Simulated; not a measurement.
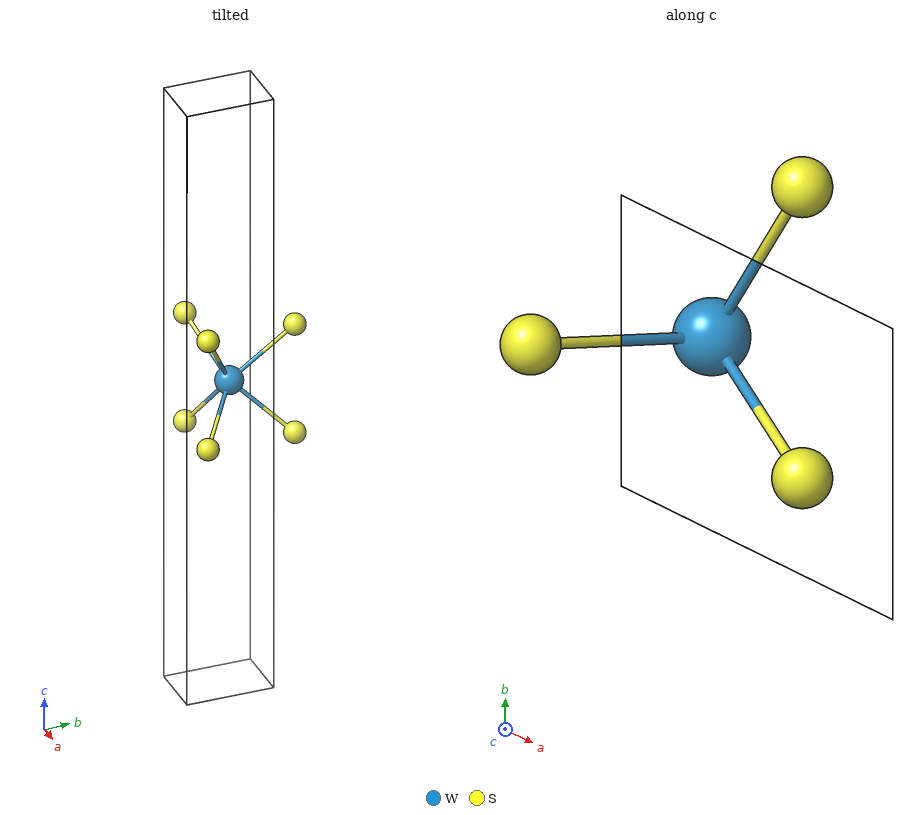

Ball-and-stick drawing of the structure, looking slightly off an axis and along the c axis. Atoms at the boundary of the simulation cell (the box) are drawn once for each face, edge or corner they touch. Some atoms of the next cells are drawn as well. Cell: a = 3.187 Å, b = 3.064 Å, c = 16.951 Å, α = 90.00°, β = 90.00°, γ = 116.19°.

Describe the arrangement of the atoms.

The solid is WS2. Cell content 1 W, 2 S; Z = 1. Each W atom is coordinated by six S in a trigonal prismatic arrangement at about 2.4 to 2.5 Å. The neighbours of S are three W in a trigonal pyramidal arrangement at about 2.4 to 2.5 Å. Some metal-metal contacts may not be counted. The contacts within bonding distance build WS2 layers parallel to (001).

The initial geometry was a structure listed in the Materials Project. The cell was then strained or its atoms displaced on purpose. It went into a calculation with the program.

At this level of theory the run's own cell isn't at rest (forces up to 0.6 eV/Å), so its distances can differ from those at equilibrium, the more so the softer the solid.

The PBEsol single point behind this (3 atoms in its input) needed 56 s of wall time on one thread of Intel Xeon at 2.5 GHz (Skylake/Cascade Lake), with a peak memory of 0.62 GiB. The host was shared, so the time is rough. The program was a development build.
